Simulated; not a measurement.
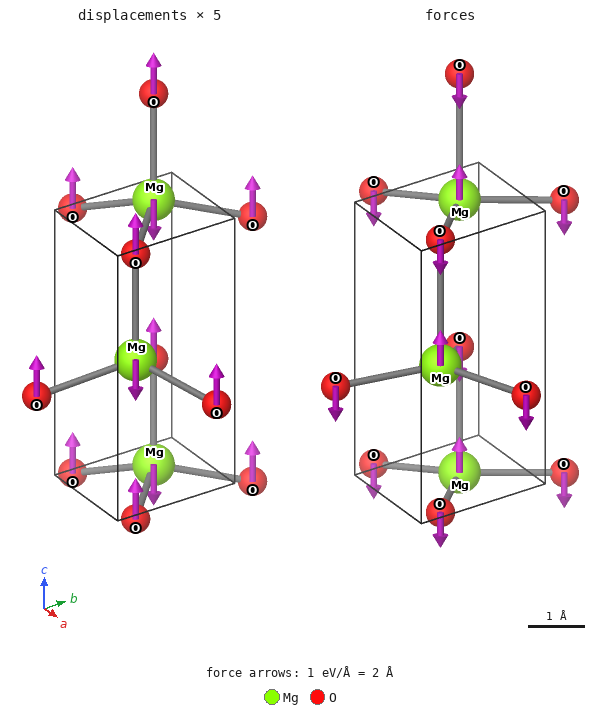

Left: a symmetric starting cell of MgO, with purple arrows for the displacements applied to it (without the part that the change of the cell carries along). Right: the displaced structure with the computed forces. Besides, the cell is strained by +2.9 % along c and +5.9 % across it (volume +15.5 %). Style: ball-and-stick. Shown: the cell of the calculation, slightly off an axis.

Theory: DFT PBE, scalar-relativistic, plane waves, PAW. Set-up: plane-wave cutoff 420 eV; k-point mesh 9 × 9 × 6; occupations gaussian; smearing width 0.02 eV; no spin polarisation.

Q: Where do the forces point?

A: Atoms are displaced by 0.15 Å relative to the cell. No relaxation follows. The starting cell wasn't computed here and needn't be at equilibrium, so the pressure needn't be due to the change alone. The pressure is −11.2 GPa (not all of it need come from the change, since the unchanged cell can be under pressure at this level too). The principal stresses (compression positive) are −13.6 GPa along c and −10.0 GPa across it. The largest forces, 0.33 eV/Å, act on Mg and O. The forces point straight back along the displacements (cosine −1.00). Some distances before and after: Mg–O 1.995 → 2.362 Å, Mg–O 1.973 → 2.033 Å. The space group stays P6_3mc (No. 186).

The PBE single point behind this (4 atoms in its input) needed 9.4 s of wall time on one thread (processor not recorded). The command was `dft run input.yaml --threads 1 --pin off --max-ram 1331MiB --backend cpu --events-out ev --progress --plain --runs-dir out`. The program was a development build.
